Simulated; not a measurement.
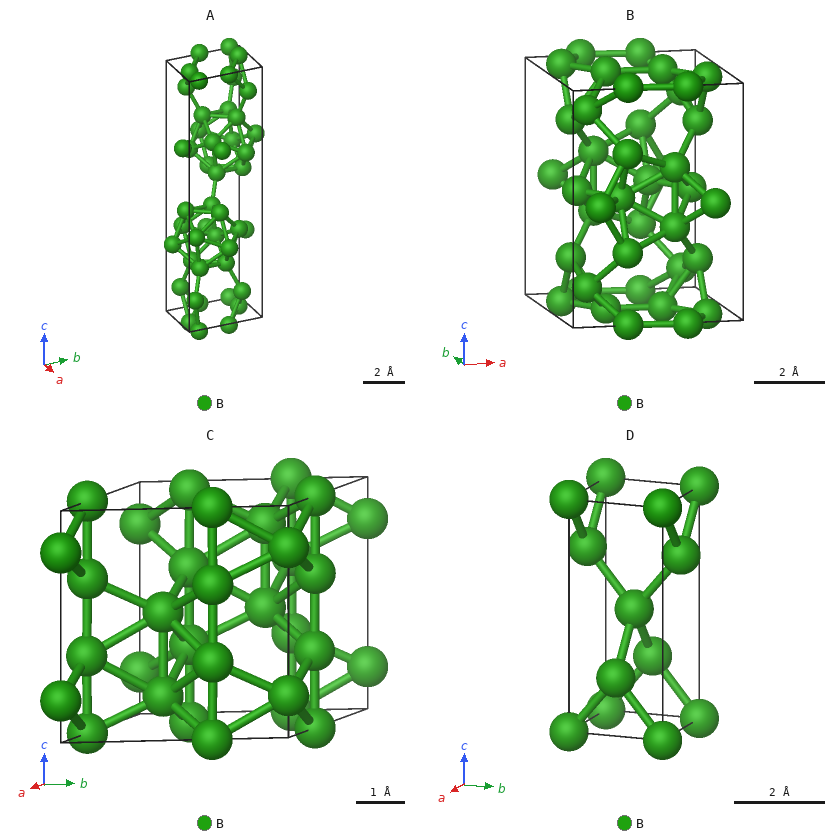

Four structures of B, each relaxed to rest (conventional cells in solid outline, small ones repeated, each panel with its own scale). Method: DFT PBE, scalar-relativistic, plane waves, PAW, without spin polarisation.

**Give the type and space group of each panel.**

A: 36 atoms a cell on a rhombohedral (trigonal R) lattice, R-3m; B: 28 atoms a cell on a primitive orthorhombic lattice, Pnnm; C: 15 atoms a cell on a rhombohedral (trigonal R) lattice, R32; D: 4 atoms a cell on a body-centred tetragonal lattice, I4_1/amd.

**Which of these is lowest in energy, and how far above it do the others lie?**

A, then B (+28 meV/atom), C (+180 meV/atom) and D (+359 meV/atom), energies at zero smearing.

**Collect the results in a table.**

| panel | structure | E − E(lowest) (meV/atom) | volume (Å³/atom) | gap (eV) |
| --- | --- | --- | --- | --- |
| A | R-3m | 0 | 7.2 | 1.46 |
| B | Pnnm | 28 | 7.0 | 1.54 |
| C | R32 | 180 | 6.9 | metal |
| D | I4_1/amd | 359 | 6.8 | metal |

Some of these may be structure types tried for this composition rather than known phases, and the most stable form need not be among them. Gaps are taken on the k-mesh, the band path or extra points of each run.

Wall-clock times: PBE cell relaxation (3 runs, 2 to 28 atoms), 35 s to 2.1 min each on 1 to 2 threads; PBE single point (5 atoms), 4.2 min on one thread. They ran on Arm Neoverse V1 or Intel Xeon at 2.5 GHz (Skylake/Cascade Lake), where recorded. Each time covers all that its run computed. Some hosts were shared with other jobs. The program was a development build.
